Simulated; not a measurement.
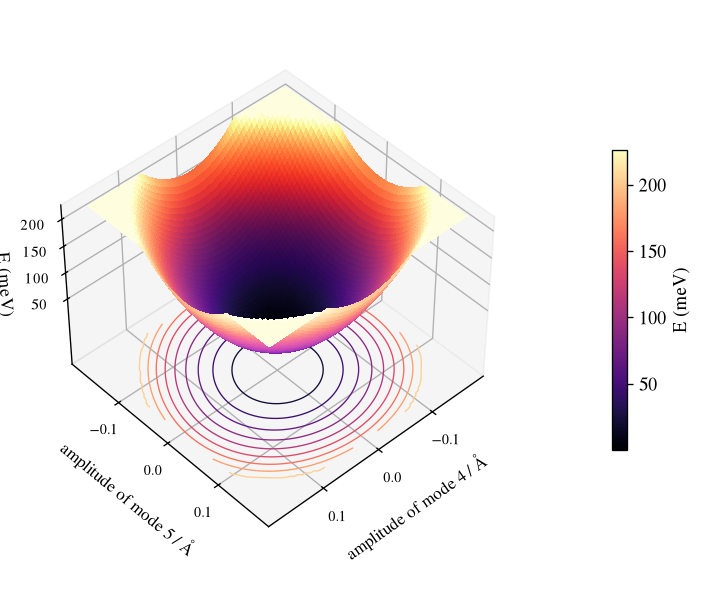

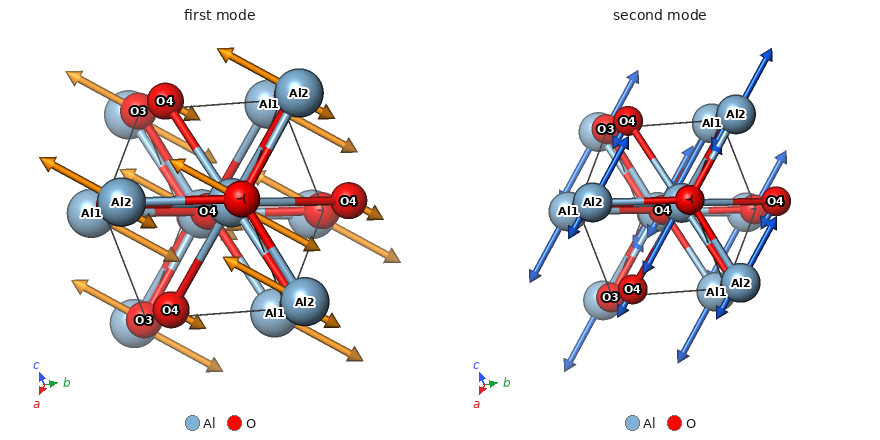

Energy landscape of Al2O3 (R3m, No. 160; 5 atoms in the cell). 
- The energy is mapped over two normal modes frozen in (zone-centre modes of the 5-atom cell of this scan).
- The first coordinate is: amplitude of mode 4 (231 cm⁻¹), largest displacement; the second: amplitude of mode 5 (231 cm⁻¹), largest displacement.
- Nothing is relaxed (the cell and all other modes fixed).
- Grid: 5 × 5 points; 15 points were computed and 10 follow by symmetry.
- Points are written as (first, second).
- Energies: meV per cell, counted from the lowest grid point.
- All numbers below come from an electronic-structure code, DFT LDA, scalar-relativistic, plane waves, PAW. Settings: cutoff 520 eV, k-mesh 9×9×9, gaussian smearing 0.05 eV, no spin polarisation.

The picture shows a relief with its contours projected below, the highest walls cut off. Between grid points the surface is interpolated. The second picture is the structure at the lowest point

**Summarise what can be read from the map.**

The lowest grid point is at (0.000 Å, 0.000 Å). It is the only kind of minimum in the scanned range. The highest grid point, (−0.172 Å, −0.172 Å), lies 394 meV above the lowest. The gap on the k-mesh is 4.4 eV at the lowest point and runs from 4.1 to 4.4 eV over the map.

Grid values (meV):

| second ↓, first → | −0.172 | −0.086 | 0.000 | 0.086 | 0.172 |
| --- | --- | --- | --- | --- | --- |
| 0.172 | 352 | 236 | 197 | 236 | 352 |
| 0.086 | 219 | 91 | 48 | 91 | 219 |
| 0.000 | 187 | 47 | 0 | 47 | 187 |
| −0.086 | 248 | 96 | 45 | 96 | 248 |
| −0.172 | 394 | 231 | 176 | 231 | 394 |

The whole map (15 points run) took 13 min on 1 thread of Arm Neoverse N1, with other jobs on the host.

PAW datasets: the set soft_1.
